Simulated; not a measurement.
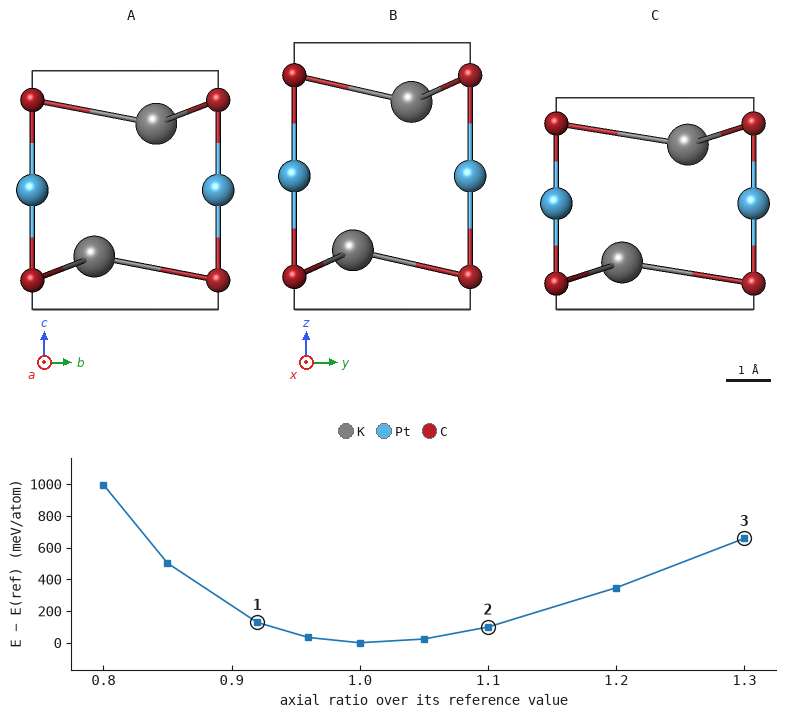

A crystal of K₂PtC₂ (P-3m1): the ratio of the cell's length along z to its lengths across, counted as 1 for the reference, is changed at fixed volume (a c/a path), with the atoms kept at their fractional coordinates. x, y and z are the Cartesian axes of the input. The frames are shuffled; the numbered points of the plot belong to them. Style: ball-and-stick. Shown: the cell of the calculation, repeated 2 × 1 × 1 with one cell outlined, along the a axis.

These are results of an electronic-structure code, DFT PBE, scalar-relativistic, plane waves, PAW, not measurements. Set-up: plane-wave cutoff 420 eV; k-point mesh 9 × 9 × 6; occupations gaussian; smearing width 0.05 eV; no spin polarisation. Energies (free energies at the smearing named) are counted from the cell as listed in its source, which wasn't relaxed.

Q: Match the frames to the points.

A: Point 1 is frame C (the relative ratio 0.92, 128 meV/atom); 2 is frame A (the relative ratio 1.10, 99 meV/atom); 3 is frame B (the relative ratio 1.30, 657 meV/atom). The lowest computed point lies at the relative ratio 1.00 (0 meV/atom). The unrelaxed reference is under a pressure of 1.5 GPa. The distortion keeps the space group P-3m1. At the relative ratio 1.30 the cell of the drawing goes a 5.138 → 4.708 Å, b 5.138 → 4.708 Å, c 5.195 → 6.187 Å. The band gap on the mesh, 0.96 eV in the reference, closes at 0.80.

Time and hardware: 9 of the runs behind this (PBE single point; inputs of 5 atoms) took 7.7 to 11 s of wall time each (median 8.7 s), on one thread (processor not recorded). The program was a development build.
